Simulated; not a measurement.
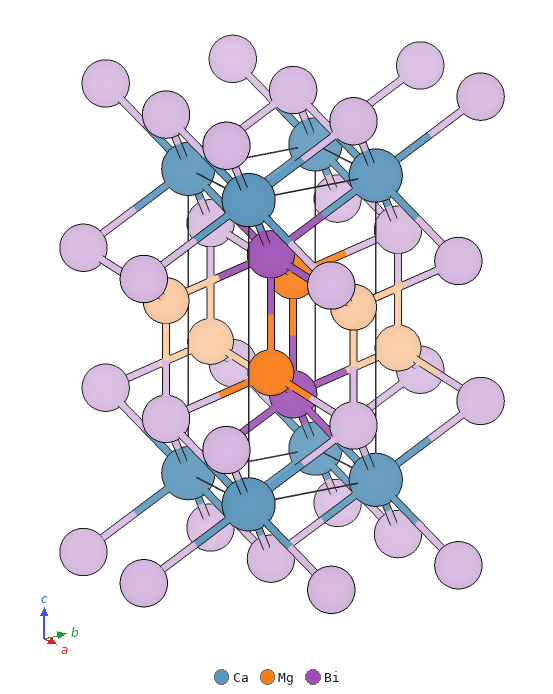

Structure drawing (ball-and-stick), viewed slightly off an axis. Lines trace the edges of the conventional unit cell. The first bonded neighbours in the surrounding cells are also shown, in fainter colours. Cell: a = 4.79 Å, b = 4.79 Å, c = 7.73 Å, α = 90.00°, β = 90.00°, γ = 120.00°.

The model was built from a measured structure from the Crystallography Open Database. Earlier steps of the study may have refined or changed the cell and positions. It was run through an electronic-structure code as a DFT input.

Explain the picture.

Answer. Formula: CaMg2Bi2. The atoms follow space group P-3m1 (No. 164); the Bravais lattice is primitive hexagonal. The prototype is CaAl₂Si₂ type. Cell content 1 Ca, 2 Mg, 2 Bi; Z = 1. The neighbours of Ca are six Bi in an octahedral arrangement at about 3.3 Å. Mg is coordinated by four Bi in a tetrahedral arrangement at about 2.9 to 3.0 Å. Bi is coordinated by four Mg and three Ca (about 2.9 to 3.0 Å to Mg, 3.3 Å to Ca). With all bonds counted the structure is a three-dimensional framework. Leaving out the bonds to Ca, what remains is MgBi layers parallel to (001).

Theory: DFT PBEsol, scalar-relativistic, plane waves, PAW. Numerical settings: plane waves up to 420 eV, k-point mesh 9×9×6, Gaussian smearing of 0.02 eV, no spin polarisation.

Is the electronic structure metallic or gapped?

Answer. A semiconductor at this level, with a gap of 0.39 eV, direct.

What are the atomic charges by Bader's partition?

Answer. Ca +1.35 e; Mg +1.42 e; Bi -2.09 e.

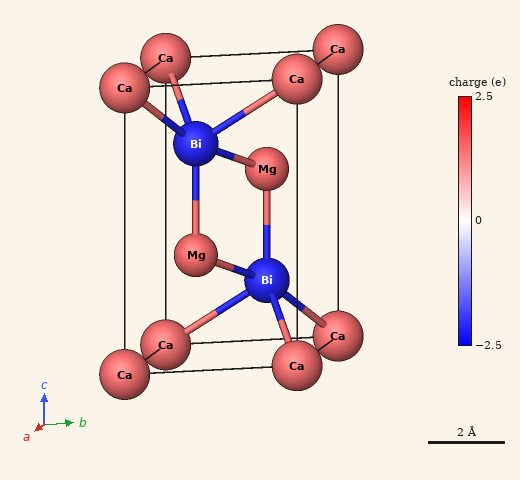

The atoms coloured by those charges. The run's cell of 5 atoms is drawn.

Is this an equilibrium geometry for the method given?

Answer. No. The largest force is 0.02 eV/Å. The pressure is -1.4 GPa, so the cell would contract.

Time and hardware: the PBEsol single point behind this (5 atoms in its input) took 2 min (wall time) on one thread of Arm Neoverse V1. The command was `dft run input.yaml --threads 1 --pin off --max-ram 2560MiB --backend cpu --events-out ev --progress --plain --runs-dir out`. The host was shared, and the program was a development build.
